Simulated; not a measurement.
Run report: Ba$_{2}$Fe$_{2}$Se$_{2}$OF$_{2}$, geometry relaxation (part 3 of 3)

Continued. System: Ba$_{2}$Fe$_{2}$Se$_{2}$OF$_{2}$ (I4/mmm, 9 atoms in the cell). Method: DFT PBE+U, scalar-relativistic, plane waves, PAW, Ueff = 4 eV on Fe d, spin-polarised; cutoff 420 eV, 6×6×6 k-mesh, Gaussian smearing of 0.05 eV, collinear spins. The structure derives from an entry of the Crystallography Open Database.

Geometry of the input (Å; fractional positions):
```
-2.1234  2.1234  9.6954
2.1234  -2.1234  9.6954
2.1234  2.1234  -9.6954
Ba 0.6696  0.6696  0.0000
Ba 0.3304  0.3304  0.0000
Fe 0.0000  0.5000  0.5000
Fe 0.5000  0.0000  0.5000
Se 0.0918  0.0918  0.0000
Se 0.9082  0.9082  0.0000
O  0.5000  0.5000  0.0000
F  0.2500  0.7500  0.5000
F  0.7500  0.2500  0.5000
```

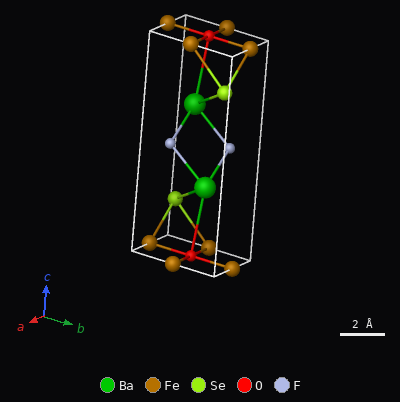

The geometry at step 2 of the log (ball-and-stick view of the reduced cell, seen slightly off an axis).

The program's output, continued:
```
relax step   3: F+E_penalty+E_count = -33990.01042374 eV  Δ(F+E_penalty+E_count) = -1.514e-3 eV  max|allowed force component| = 7.776e-3 eV/Å  Δτ_max = 0.0070 Å  P = +1.480 GPa  Ω = 174.851 Å³  energy of the carried Pulay correction = -1.191e-16 eV  fix = [volume]  reactions: volume +1.480 GPa  (14 SCF iters, accepted)
Initial wavefunctions: pseudopotential atomic-orbital guess (no wavefunctions were taken with the density)
iter 1 solved again at ethr=1.48e-6 eV; its pass at ethr=3.10e-3 eV (dr2=1.54e-3 eV) is discarded
SCF iter   1: F=—  HF=-33990.008906 eV  |F-HF|=—  |Δ(HF+E_count)|=         —  Δρ=1.41e-4 (↑1.41e-4 ↓7.88e-5)  dr2=1.72e-6  dr2_m=2.36e-6  M=8.000 μB ∫|m|=8.039 μB  β_m=0.30  ethr=1.48e-6  ⟨swp⟩=3.8  Hψ=28153  notcnv=0
eigensolver tolerance schedule: the retry pair's looser diagonalisation over-reported the residual by 894.35 of it (diagonalisation noise at 0.75 of the residual, at the tolerance the schedule requests for it); recorded, not acted on — ethr = c·dr2/N_el stays at c = 1.0e-1
preconditioner: auto → Resta (q_TF=auto, 2.502 Å⁻¹)  ε∞=4.9  [insulator: Δε(μ)=1.330 eV  Ē_g=10.955 eV  σ=0.050 eV  W_gap=1.00  n_scr=50 (ndim 8)  ℏωp=21.8 eV  f_vac=0.023  D(μ)=0.00/eV (n_scr^D=0)  ε∞_Penn≈4.9]
spin=Collinear: Resta preconditioning applied to the charge; magnetization (m = ρ↑ − ρ↓) channel mixes plain (no charge-response kernel on spin).
SCF iter   2: F=—  HF=-33990.009657 eV  |F-HF|=—  |Δ(HF+E_count)|=   7.51e-4  Δρ=9.90e-5 (↑9.90e-5 ↓5.55e-5)  dr2=8.45e-7  dr2_m=1.16e-6  M=8.000 μB ∫|m|=8.039 μB  β_m=0.65  ethr=1.65e-9  ⟨swp⟩=3.1  Hψ=7433  notcnv=0
SCF iter   3: F=—  HF=-33990.010390 eV  |F-HF|=—  |Δ(HF+E_count)|=   7.33e-4  Δρ=4.37e-6 (↑4.37e-6 ↓3.76e-6)  dr2=6.74e-8  dr2_m=5.04e-10  M=8.000 μB ∫|m|=8.039 μB  β_m=0.52  ethr=8.12e-10  ⟨swp⟩=2.0  Hψ=6211  notcnv=0
SCF iter   4: F=—  HF=-33990.010390 eV  |F-HF|=—  |Δ(HF+E_count)|=   2.06e-7  Δρ=7.79e-7 (↑7.79e-7 ↓7.67e-7)  dr2=2.64e-9  dr2_m=9.49e-11  M=8.000 μB ∫|m|=8.039 μB  β_m=0.61  ethr=6.48e-11  ⟨swp⟩=2.0  Hψ=6733  notcnv=0
SCF iter   5: F=—  HF=-33990.010390 eV  |F-HF|=—  |Δ(HF+E_count)|=   1.07e-8  Δρ=3.21e-7 (↑2.45e-7 ↓3.21e-7)  dr2=3.50e-10  dr2_m=3.16e-11  M=8.000 μB ∫|m|=8.039 μB  β_m=0.80  ethr=2.53e-12  ⟨swp⟩=2.0  Hψ=6858  notcnv=0
SCF iter   6: F=—  HF=-33990.010390 eV  |F-HF|=—  |Δ(HF+E_count)|=   2.42e-9  Δρ=1.58e-7 (↑1.58e-7 ↓1.23e-7)  dr2=1.06e-10  dr2_m=3.39e-12  M=8.000 μB ∫|m|=8.039 μB  β_m=0.73  ethr=1.00e-12  ⟨swp⟩=2.0  Hψ=6034  notcnv=0
SCF iter   7: F=-33990.010390 eV  HF=-33990.010390 eV  |F-HF|=7.28e-12  |Δ(HF+E_count)|=  9.46e-11  Δρ=3.34e-8 (↑3.14e-8 ↓3.34e-8)  dr2=6.72e-12  dr2_m=1.79e-13  M=8.000 μB ∫|m|=8.039 μB  ethr=1.00e-12  ⟨swp⟩=3.8  Hψ=13237  notcnv=0
SCF 4 converged in 7 iterations: F = -33990.010390 eV  dr2 = 6.72e-12
relax step   4: F+E_penalty+E_count = -33990.01038972 eV  Δ(F+E_penalty+E_count) = +3.402e-5 eV  max|allowed force component| = 7.766e-3 eV/Å  Δτ_max = 0.0000 Å  P = +1.480 GPa  Ω = 174.851 Å³  fix = [volume]  reactions: volume +1.480 GPa  stress off target by 7.06e-2 GPa on what of the cell is left free  SCF on the basis re-selected at this cell (its energy is not comparable with the rows above)  (7 SCF iters)
basis re-selected at this cell: Δ(F+E_penalty+E_count) = +3.402e-5 eV, ΔP = +0.001 GPa vs the last step (what re-selecting the basis moved, of the pressure what is left beyond the Pulay correction that the steps carried, after the strain that the cell walked since its last selection, with what the two solves' SCF thresholds leave and, on support functions, any second-order correction that the steps lacked; it is no measure of the basis error at this ecutwfc). This SCF's stress stands 7.06e-2 GPa from its target on what of the cell is left free (relax.cell.stress_tol is 1.00e-1 GPa) and its largest allowed force component is 7.77e-3 eV/Å (relax.f_tol is 1.00e-2 eV/Å): within both
SCF converged after 7 iterations
Stability not checked: this state was not tested for a lower state beside it, because at the end of the SCF the Hubbard occupations were still held fixed (held_rows; see scf.lower_state_search)
Magnetization: 8.0000 μB (56.0000 up, 48.0000 down)
Absolute magnetization: 8.0289 μB (∫|ρ↑−ρ↓|, with the PAW one-centre terms)
Spin contamination: 0.0189 ħ² per cell (⟨S²⟩ above its minimum at these occupations)
Per-site moments (μB) at R_I (Å): [(0.008483186233245227, 1.085114160957822), (0.00848318623324525, 1.0851141609578219), (3.381194600507851, 0.8745103657911163), (3.381194600507852, 0.8745103657911163), (0.10092573659376142, 1.1416426178509262), (0.10092573659376171, 1.141642617850927), (0.19111587257524432, 0.8745103657911163), (0.0026015945477500966, 1.0851141609578219), (0.0026015945477500337, 1.0851141609578219)]
Free energy (F): -33990.010390 eV
Harris-Foulkes:  -33990.010390 eV  (|F-HF|=7.28e-12)
Internal energy: -33990.010390 eV  (E = F + TS)
E sigma→0 (E₀):  -33990.010390 eV
Fermi energy:    9.840716 eV
--- Per-component energies (eV) ---
  E_band       = -1519.325889
  E_kinetic    = 1845.191755
  E_local      = -15552.155680  (includes V_loc(G=0)·N_el)
  E_nonlocal   = -421.690599
  E_hartree    = 7054.838075
  E_xc         = -1010.843289
  E_vxc        = -1065.745624  (∫ρ·V_xc dr)
  E_hubbard    = 1.447944  (on-site DFT+U / exact-exchange correction)
  E_vhub       = -22.326256  (the Hubbard potential's part of the band-sum identity)
  E_paw        = -17575.573238  (= ΣΔE_a)
  E_vpaw       = -412.282445  (= ΣTr[D̂ρ^β])
  E_aug_tail   = 0.007036  (compensation charges beyond the density's cutoff)
  E_ewald      = -8331.232394
  E_smearing   = -0.000000  (= −TS)
  E_closure    = -0.000000  (closes the sum)
  Σ components = -33990.010390   (vs F -33990.010390, Δ=0.00e0)
  E_U(N_0), held occupations = 1.447945267 eV
--- Specified on-site occupations, and those of the state reported ---
  electrons in the specified blocks: 12.6212 specified, 12.6111 found
  site 3 (l=d) ↓: largest change of an orbital's occupation 0.0029; electrons 1.3332 specified, 1.3274 found; spectral distance 0.0040
  site 2 (l=d) ↓: largest change of an orbital's occupation 0.0029; electrons 1.3332 specified, 1.3274 found; spectral distance 0.0040
  site 3 (l=d) ↑: largest change of an orbital's occupation 0.0003; electrons 4.9774 specified, 4.9781 found; spectral distance 0.0004
  site 2 (l=d) ↑: largest change of an orbital's occupation 0.0003; electrons 4.9774 specified, 4.9781 found; spectral distance 0.0004
--- Forces (eV/Å), atoms counted from 1 ---
  atom   1  Ba     0.00000000     0.00000000    -0.00657297
  atom   2  Ba     0.00000000     0.00000000     0.00657297
  atom   3  Fe     0.00000000     0.00000000     0.00000000
  atom   4  Fe     0.00000000     0.00000000     0.00000000
  atom   5  Se    -0.00000000    -0.00000000    -0.00776573
  atom   6  Se    -0.00000000     0.00000000     0.00776573
  atom   7  O     -0.00000000     0.00000000    -0.00000000
  atom   8  F     -0.00000000     0.00000000     0.00000000
  atom   9  F     -0.00000000     0.00000000     0.00000000
  max |Σ_I F_I| component: 8.67e-19 eV/Å
--- Stress (GPa, compression-positive) ---
        1.445142       0.000000       0.000000
        0.000000       1.445142       0.000000
        0.000000       0.000000       1.551059
  P = ⅓ Tr σ = 1.4804 GPa (14.804 kbar)
--- Band table (eV; the first three rows and the last of 60) ---
  k-point 0 ↑: bands = ["-80.0450", "-80.0400", "-47.0254", "-47.0254", "-45.6466", "-45.6466", "-45.5561", "-45.5506", "-37.0629", "-37.0629", "-37.0621", "-37.0620", "-37.0473", "-37.0473", "-37.0473", "-37.0473", "-37.0395", "-37.0386", "-17.3383", "-17.1392", "-13.5033", "-13.4281", "-8.7993", "-3.3035", "-3.0466", "-2.4899", "-2.4899", "-2.2578", "-2.2578", "-1.8827", "-1.7639", "3.1653", "3.6384", "3.6384", "3.7643", "4.1941", "4.3645", "4.3645", "4.5583", "4.5824", "4.6248", "4.6248", "4.6881", "4.9386", "5.0573", "5.0573", "5.4232", "5.4232", "5.6958", "6.2117", "6.9986", "8.1910", "8.1910", "8.4704", "9.0266", "9.0266", "11.9726", "12.0299", "12.1102", "14.2327", "14.3810", "14.6341", "14.9877", "15.1717", "15.4419", "15.9481", "16.0160"]
  k-point 1 ↑: bands = ["-80.0443", "-80.0405", "-47.0299", "-47.0212", "-45.6510", "-45.6426", "-45.5554", "-45.5513", "-37.0629", "-37.0629", "-37.0620", "-37.0620", "-37.0473", "-37.0473", "-37.0472", "-37.0472", "-37.0395", "-37.0386", "-17.2811", "-17.1292", "-13.5322", "-13.4799", "-8.6941", "-3.3314", "-3.1999", "-2.4540", "-2.3871", "-2.3738", "-2.1510", "-1.9742", "-1.8131", "3.0805", "3.3874", "3.4948", "3.7352", "3.7976", "4.2043", "4.2251", "4.3132", "4.3985", "4.6090", "4.7000", "4.7723", "4.8221", "5.2241", "5.3369", "5.5482", "5.6871", "5.8310", "6.5136", "7.2269", "7.8721", "8.2689", "8.3223", "8.3773", "8.8426", "12.8489", "13.2084", "13.2970", "13.9706", "14.3820", "14.4369", "14.6278", "14.6929", "15.1070", "15.1156", "15.8183"]
  k-point 2 ↑: bands = ["-80.0432", "-80.0420", "-47.0387", "-47.0127", "-45.6597", "-45.6343", "-45.5540", "-45.5527", "-37.0629", "-37.0629", "-37.0619", "-37.0619", "-37.0474", "-37.0474", "-37.0472", "-37.0472", "-37.0394", "-37.0386", "-17.1624", "-17.1101", "-13.5954", "-13.5807", "-8.4728", "-3.1270", "-3.0946", "-2.6294", "-2.4490", "-2.4010", "-2.3934", "-2.0393", "-2.0000", "2.3857", "2.4028", "3.1810", "3.5823", "3.7530", "4.1478", "4.2509", "4.5232", "4.5544", "4.6399", "4.9965", "5.1087", "5.1252", "5.1498", "5.2190", "5.3797", "5.5170", "5.9796", "6.8549", "7.1151", "7.3141", "7.8131", "8.4836", "8.7400", "9.0506", "12.7792", "14.3952", "14.6111", "14.6966", "14.7538", "14.8895", "15.3406", "15.4311", "15.6687", "15.7110", "15.7386"]
  k-point 29 ↓: bands = ["-75.8712", "-75.8662", "-42.2587", "-42.2587", "-41.8872", "-41.8872", "-41.8539", "-41.8474", "-37.0436", "-37.0436", "-37.0428", "-37.0427", "-37.0289", "-37.0289", "-37.0289", "-37.0289", "-37.0212", "-37.0204", "-17.3294", "-17.1307", "-13.4988", "-13.4239", "-8.2675", "-3.1603", "-2.9017", "-2.4753", "-2.4753", "-2.2426", "-2.2426", "-1.9295", "-1.6335", "4.3544", "4.5629", "4.5953", "4.5953", "5.3898", "5.3898", "5.4017", "5.4957", "5.4957", "6.5096", "7.7193", "7.7398", "7.8199", "7.8199", "8.3232", "8.3297", "8.3297", "10.5046", "11.1302", "11.9141", "11.9141", "11.9553", "12.3446", "12.6454", "12.7597", "12.8829", "12.8829", "13.0617", "13.8926", "14.0668", "15.0343", "15.0553", "15.3685", "15.5425", "16.2528", "16.2528"]
Occupation matrices written to [file]
--- Relaxed structure (3 steps of the walk, 2 accepted, 1 SCFs on fresh bases) ---
  F+E_penalty+E_count = -33990.01038972 eV   max|allowed force component| = 7.766e-3 eV/Å   (the final SCF, on the basis selected at the relaxed cell)
  cell:  # Å, volume = 174.8514 Å³
    - [-2.120025129190585, 2.120025129190585, 9.725841105342687]
    - [2.120025129190585, -2.120025129190585, 9.725841105342687]
    - [2.120025129190585, 2.120025129190585, -9.725841105342687]
  atoms:
    - { symbol: Ba, position: [0.6699357921426037, 0.6699357921426037, 5.188840021794507e-35] }
    - { symbol: Ba, position: [0.3300642078573963, 0.3300642078573963, 7.002190226497884e-35] }
    - { symbol: Fe, position: [9.94016986814714e-21, 0.5, 0.5] }
    - { symbol: Fe, position: [0.5, 9.94016986814711e-21, 0.5] }
    - { symbol: Se, position: [0.09146265110860125, 0.09146265110860125, -7.140668962715315e-35] }
    - { symbol: Se, position: [0.9085373488913987, 0.9085373488913987, -1.0075657609880127e-34] }
    - { symbol: O, position: [0.5, 0.5, 8.163631165410298e-36] }
    - { symbol: F, position: [0.24999999999999994, 0.7500000000000001, 0.5000000000000001] }
    - { symbol: F, position: [0.7500000000000001, 0.24999999999999994, 0.5000000000000001] }
--- Löwdin populations: 9 sites ---
  site symbol       q [e]    m [muB]
     0     Ba      8.2892     0.0098
     1     Ba      8.2892     0.0098
     2     Fe     14.9114     3.6526
     3     Fe     14.9114     3.6526
     4     Se     17.0710     0.1822
     5     Se     17.0710     0.1822
     6      O      7.1007     0.2663
     7      F      7.7793     0.0017
     8      F      7.7793     0.0017
  spilling = 0.007668 (of n_electrons = 104.000000)
```

File populations.tsv:
```
# site	symbol	l	j	q_up	q_dn
# orbitals = lowdin
# n_electrons = 104.000000
# spilling = 0.007668
# projection_atom_Ba: [Kr 4d10] 5s2 5p6 6s2
# projection_atom_Fe: [Ne] 3s2 3p6 3d6 4s2
# projection_atom_Se: [Ar] 3d10 4s2 4p4
# projection_atom_O: [He] 2s2 2p4
# projection_atom_F: [He] 2s2 2p5
0	Ba	0_5S	-	0.983115	0.982794
0	Ba	0_6S	-	0.177948	0.170267
0	Ba	1_5P	-	2.988459	2.986630
1	Ba	0_5S	-	0.983115	0.982794
1	Ba	0_6S	-	0.177948	0.170267
1	Ba	1_5P	-	2.988459	2.986630
2	Fe	0_3S	-	0.996787	0.997024
2	Fe	0_4S	-	0.305248	0.273159
2	Fe	1_3P	-	2.999362	2.999151
2	Fe	2_3D	-	4.980592	1.360094
3	Fe	0_3S	-	0.996787	0.997024
3	Fe	0_4S	-	0.305248	0.273159
3	Fe	1_3P	-	2.999362	2.999151
3	Fe	2_3D	-	4.980592	1.360094
4	Se	0_4S	-	0.943562	0.929744
4	Se	1_4P	-	2.683082	2.514671
4	Se	2_3D	-	4.999957	4.999943
5	Se	0_4S	-	0.943562	0.929744
5	Se	1_4P	-	2.683082	2.514671
5	Se	2_3D	-	4.999957	4.999943
6	O	0_2S	-	0.948993	0.917074
6	O	1_2P	-	2.734540	2.500126
7	F	0_2S	-	0.974203	0.973883
7	F	1_2P	-	2.916297	2.914944
8	F	0_2S	-	0.974203	0.973883
8	F	1_2P	-	2.916297	2.914944
```

Trajectory as extended XYZ (Å, eV, eV/Å), 4 frames, from step=1 to step=4:
```
9
Lattice="-2.1234 2.1234 9.6954 2.1234 -2.1234 9.6954 2.1234 2.1234 -9.6954" Properties=species:S:1:pos:R:3:forces:R:3 step=1 energy=-33990.00891 pressure_GPa=1.33
Ba    0.0000    0.0000   12.9835    0.0000   0.0000   0.0675
Ba    0.0000    0.0000    6.4072    0.0000   0.0000  -0.0675
Fe    2.1234    0.0000    0.0000    0.0000   0.0000   0.0000
Fe    0.0000    2.1234    0.0000    0.0000   0.0000   0.0000
Se    0.0000    0.0000    1.7805    0.0000   0.0000  -0.0574
Se    0.0000    0.0000   17.6102    0.0000   0.0000   0.0574
O     0.0000    0.0000    9.6954    0.0000   0.0000   0.0000
F     2.1234    0.0000    4.8477    0.0000   0.0000   0.0000
F     0.0000    2.1234    4.8477    0.0000   0.0000   0.0000
9
Lattice="-2.1192 2.1192 9.7330 2.1192 -2.1192 9.7330 2.1192 2.1192 -9.7330" Properties=species:S:1:pos:R:3:forces:R:3 step=2 energy=-33990.00070 pressure_GPa=1.77 accepted=F
Ba    0.0000    0.0000   13.0688    0.0000   0.0000  -0.2965
Ba    0.0000    0.0000    6.3972    0.0000   0.0000   0.2965
Fe    2.1192    0.0000    0.0000    0.0000   0.0000   0.0000
Fe    0.0000    2.1192    0.0000    0.0000   0.0000   0.0000
Se    0.0000    0.0000    1.7688    0.0000   0.0000   0.1314
Se    0.0000    0.0000   17.6972    0.0000   0.0000  -0.1314
O     0.0000    0.0000    9.7330    0.0000   0.0000   0.0000
F     2.1192    0.0000    4.8665    0.0000   0.0000   0.0000
F     0.0000    2.1192    4.8665    0.0000   0.0000   0.0000
9
Lattice="-2.1200 2.1200 9.7258 2.1200 -2.1200 9.7258 2.1200 2.1200 -9.7258" Properties=species:S:1:pos:R:3:forces:R:3 step=3 energy=-33990.01042 pressure_GPa=1.48
Ba    0.0000    0.0000   13.0314    0.0000   0.0000  -0.0066
Ba    0.0000    0.0000    6.4203    0.0000   0.0000   0.0066
Fe    2.1200    0.0000    0.0000    0.0000   0.0000   0.0000
Fe    0.0000    2.1200    0.0000    0.0000   0.0000   0.0000
Se    0.0000    0.0000    1.7791    0.0000   0.0000  -0.0078
Se    0.0000    0.0000   17.6726    0.0000   0.0000   0.0078
O     0.0000    0.0000    9.7258    0.0000   0.0000   0.0000
F     2.1200    0.0000    4.8629    0.0000   0.0000   0.0000
F     0.0000    2.1200    4.8629    0.0000   0.0000   0.0000
9
Lattice="-2.1200 2.1200 9.7258 2.1200 -2.1200 9.7258 2.1200 2.1200 -9.7258" Properties=species:S:1:pos:R:3:forces:R:3 step=4 energy=-33990.01039 pressure_GPa=1.48
Ba    0.0000    0.0000   13.0314    0.0000   0.0000  -0.0066
Ba    0.0000    0.0000    6.4203    0.0000   0.0000   0.0066
Fe    2.1200    0.0000    0.0000    0.0000   0.0000   0.0000
Fe    0.0000    2.1200    0.0000    0.0000   0.0000   0.0000
Se    0.0000    0.0000    1.7791    0.0000   0.0000  -0.0078
Se    0.0000    0.0000   17.6726    0.0000   0.0000   0.0078
O     0.0000    0.0000    9.7258    0.0000   0.0000   0.0000
F     2.1200    0.0000    4.8629    0.0000   0.0000   0.0000
F     0.0000    2.1200    4.8629    0.0000   0.0000   0.0000
```

Results in brief:

| quantity | value |
| --- | --- |
| outcome | converged |
| space group (tolerance 0.01 Å) | I4/mmm (139) |
| electrons treated | 104 |
| free energy | −33990.0104 eV |
| Fermi energy | 9.841 eV |
| gap on the k-point mesh | 1.33 eV |
| net moment of the cell | 8.00 μB |
| integrated absolute moment | 8.03 μB |
| pressure | 1.48 GPa |
| final volume | 174.85 Å³ |
| largest force (length of the vector) at the end | 0.008 eV/Å |
| final cell | a = 10.177 Å, b = 10.177 Å, c = 10.177 Å, α = 155.95°, β = 155.95°, γ = 34.27° |
| hardware | 4 threads of Intel Xeon @ 2.50GHz (Skylake/Cascade Lake), 189 GiB of memory available, shared host |
| wall time | 2.5 min (CPU time 9.3 min) |
| peak memory | 1.2 GiB |
